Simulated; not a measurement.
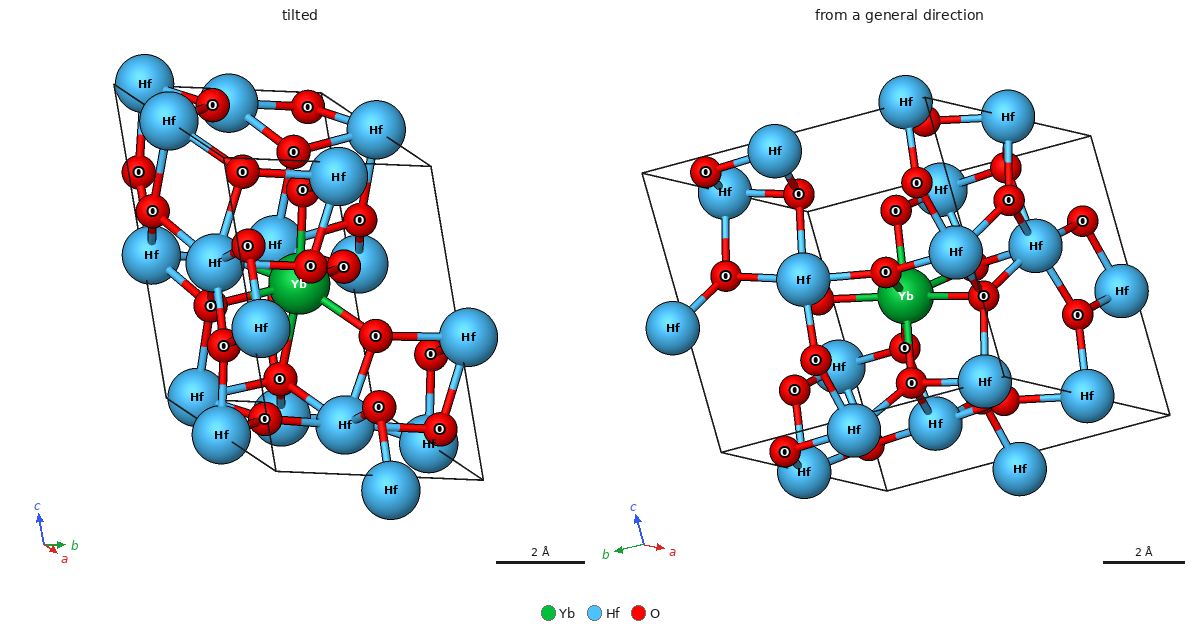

Structure drawing (ball-and-stick), viewed slightly off an axis and from a general direction. The supercell is outlined; an atom on or near a face, edge or corner is repeated at each equivalent position. The host is HfO$_{2}$, in a cell of 24 sites, and the cell carries a charge of -1.

Question: How does this supercell depart from the perfect host?

Answer: Ytterbium on a hafnium site (a substitutional impurity). It is bonded to seven O at about 2.2 to 2.3 Å. Some metal-metal contacts may not be counted.

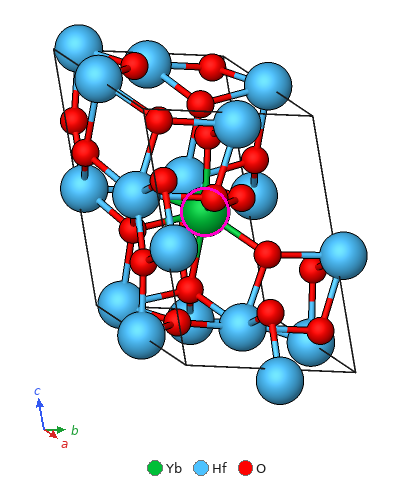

The same cell with a ring at the defect's site.

The atoms were relaxed in the host's cell with the program, DFT PBE+U, scalar-relativistic, plane waves, PAW.

The PBE+U relaxation behind this (24 atoms in its input) took 96 s of wall time on 8 threads of Arm Neoverse V1, with a peak memory of 2.2 GiB. The machine was shared, and the program was a development build.
